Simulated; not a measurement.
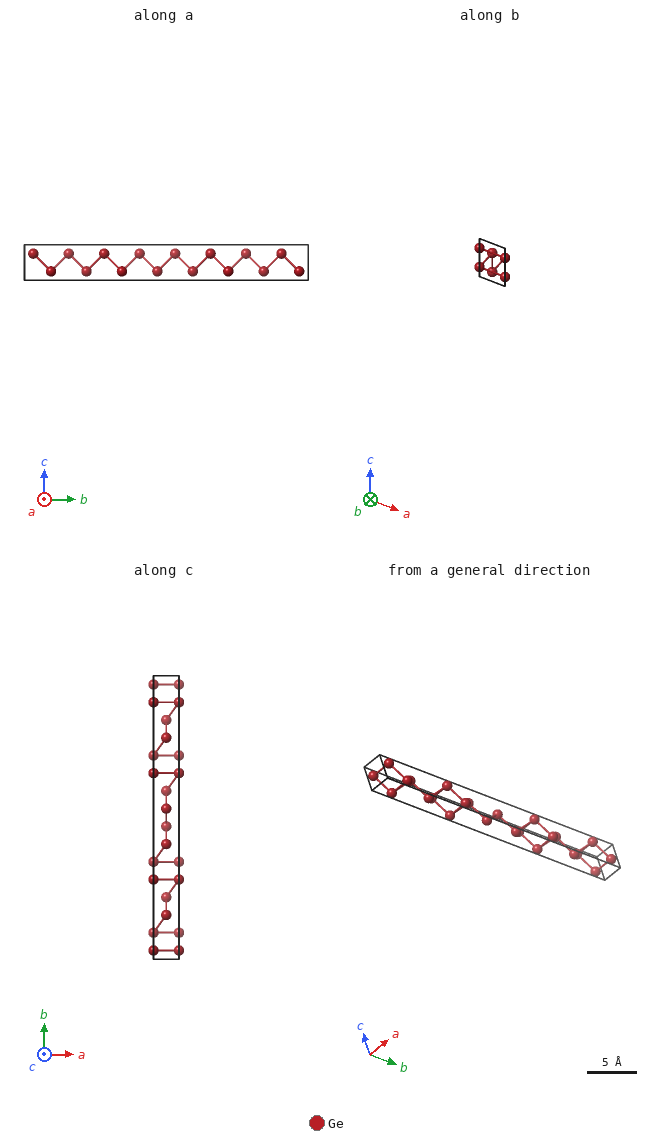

A ball-and-stick rendering, viewed along the a axis, along the b axis, along the c axis and from a general direction. Lines trace the edges of the conventional unit cell.

**Give the number of atoms in the outlined cell.**

16 (germanium), counting shared atoms by their share.

**Give the crystal system and centring.**

Base-centred monoclinic.

**What space-group symmetry does the structure have?**

C2/c (No. 15), with Ge on 4e, Ge on 4e, Ge on 4e and Ge on 4e.

**Does the bonding give isolated units, chains, sheets or a framework?**

The bonds build a three-dimensional framework.

The cell started as a structure listed in the Materials Project. The cell was then strained or its atoms displaced on purpose. The program was used for an electronic-structure calculation on it.

Run time: the PBEsol single point behind this (8 atoms in its input) took 59 s of wall time on 2 threads of AMD EPYC 9R45 (Zen 5), with a peak memory of 3.9 GiB. The host was shared, and the program was a development build.
